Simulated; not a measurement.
System: AlGaAs2, space group R3m, 4 atoms in the primitive cell. The cell is scaled at fixed shape and fractional positions. At 22.80 Å³/atom, a = 4.011 Å, c = 19.638 Å (hexagonal axes). Level of theory: PBE, built-in PAW, no spin polarisation, no spin-orbit coupling, 8×8×8 k mesh, 420 eV cutoff, Fermi-Dirac smearing of 0.05 eV.

At 2.4 GPa the lowest conduction levels at the points plotted lie 0.89 eV (Γ), 1.29 eV (F), 1.64 eV (Z) and 2.29 eV (L) above the valence top at Γ.

How does each level move from −1.4 GPa to 7.7 GPa?

Answer. Γ rises by 0.70 eV, F goes from 1.18 through a maximum of 1.32 eV near 5.7 GPa to 1.30 eV, Z rises by 0.46 eV and L stays within 0.02 eV. Straight lines through the points have slopes of +78 at Γ, +50 at Z and −1 at L (meV per GPa). The points bend away from straight lines by up to 0.03 eV, so these are means over the range. No slope is given for F, where the curve bends too much.

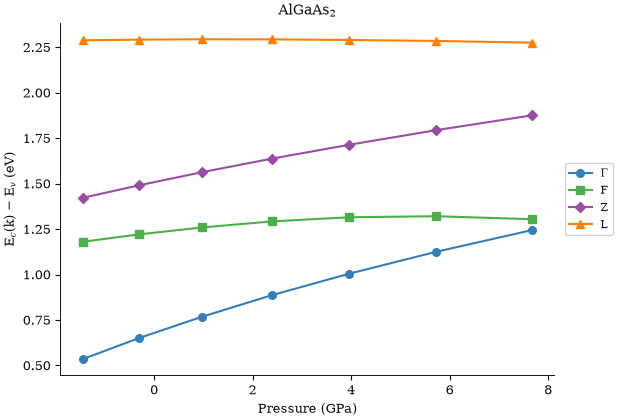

Lowest conduction level at each named k point, counted from the valence-band top at Γ. In reduced coordinates of the cell that was run, F is (0.5, 0.5, 0), Z is (0.5, 0.5, 0.5) and L is (0.5, 0, 0).

```
pressure  Γ (eV)  F (eV)  Z (eV)  L (eV)  volume (Å³/atom)
−1.4 GPa    0.54    1.18    1.42    2.29             24.17
−0.3 GPa    0.65    1.22    1.49    2.29             23.72
 1.0 GPa    0.77    1.26    1.56    2.29             23.26
 2.4 GPa    0.89    1.29    1.64    2.29             22.80
 4.0 GPa    1.00    1.31    1.71    2.29             22.35
 5.7 GPa    1.12    1.32    1.79    2.28             21.89
 7.7 GPa    1.24    1.30    1.88    2.28             21.44
```

Spin-orbit coupling is left out, which matters for As. LDA, GGA and most meta-GGA functionals understate gaps. The cell comes from a database of computed structures, and whether it is the stable form of this composition wasn't checked.

Cost: 7 timed runs behind this (PBE single point; inputs of 4 atoms) took 6.5 to 10 s of wall time each (median 6.8 s), on 2 threads of Arm Neoverse V2. Launch command: `dft run input.yaml --threads 2 --pin off --max-ram 5120MiB --backend cpu --events-out ev --progress --plain --runs-dir out`. The hosts were shared, so the times are rough. The program was a development build.
